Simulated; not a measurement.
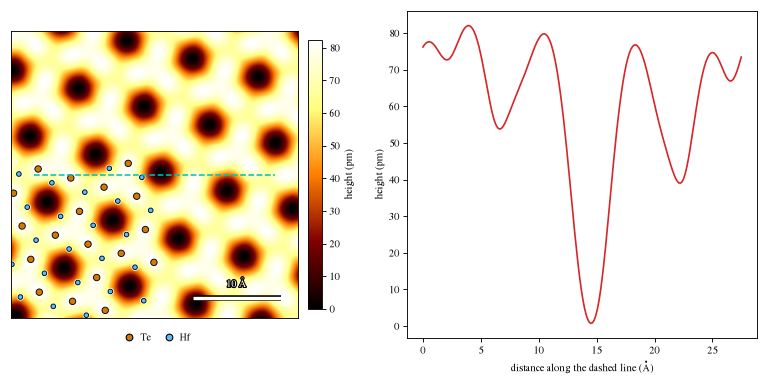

Constant-current image at a set point of 1.3 × 10⁻⁵ e/Å³ of monolayer HfTe2 with one Te vacancy in a 2 × 2 cell, sample bias +1.50 V. The atoms seen from above are drawn over one corner (deeper ones smaller). The right panel is the profile along the dashed line.

Tersoff–Hamann simulation (s-wave tip); biases are sample biases. Bias windows are sharp sums over the levels of the k mesh.

Theory: DFT PBE+D3(BJ), scalar-relativistic, plane waves, PAW. Cutoff 420 eV, 9 × 9 k-points, Gaussian smearing 0.05 eV, dipole correction. The defects repeat every 7.8 Å and interact, so states at the Fermi level and the work function belong to this dense array. Collinear spin, net moment 1.5 μB a cell; the stability of this spin state wasn't checked. Spin–orbit coupling is left out; with Te and Hf it can shift levels and gaps. The run warns that the functional's potential is rough in the thin density of the vacuum, where the tip is; weak contrasts and barriers may feel it.

```cif
data_structure
_symmetry_space_group_name_H-M 'P 1'
_symmetry_Int_Tables_number 1
_cell_length_a 7.7917
_cell_length_b 7.7917
_cell_length_c 23.6022
_cell_angle_alpha 90.000
_cell_angle_beta 90.000
_cell_angle_gamma 120.000
_cell_volume 1240.93
loop_
_atom_site_label
_atom_site_type_symbol
_atom_site_fract_x
_atom_site_fract_y
_atom_site_fract_z
_atom_site_occupancy
Te1 Te 0.33333 0.16667 0.42341 1
Te2 Te 0.33474 0.66737 0.42459 1
Te3 Te 0.83263 0.16526 0.42459 1
Te4 Te 0.83263 0.66737 0.42459 1
Hf1 Hf 0.00402 0.00201 0.49905 1
Hf2 Hf 0.00000 0.50000 0.50033 1
Hf3 Hf 0.49799 0.00201 0.49905 1
Hf4 Hf 0.49799 0.49598 0.49905 1
Te5 Te 0.16801 0.33199 0.57635 1
Te6 Te 0.16801 0.83602 0.57635 1
Te7 Te 0.66398 0.33199 0.57635 1
```

The last single point, restarted from the relaxation's density, took 57 s on 4 threads of AMD EPYC 9R45 96-Core Processor (Zen 5), with other jobs on the host, peak memory 4.9 GiB.

Question: What lies under the maxima and minima of this image?

Answer: The brightest spots lie over the top Te atoms; the darkest points are over the vacancy. The corrugation is 82 pm at a mean tip height of 4.4 Å.
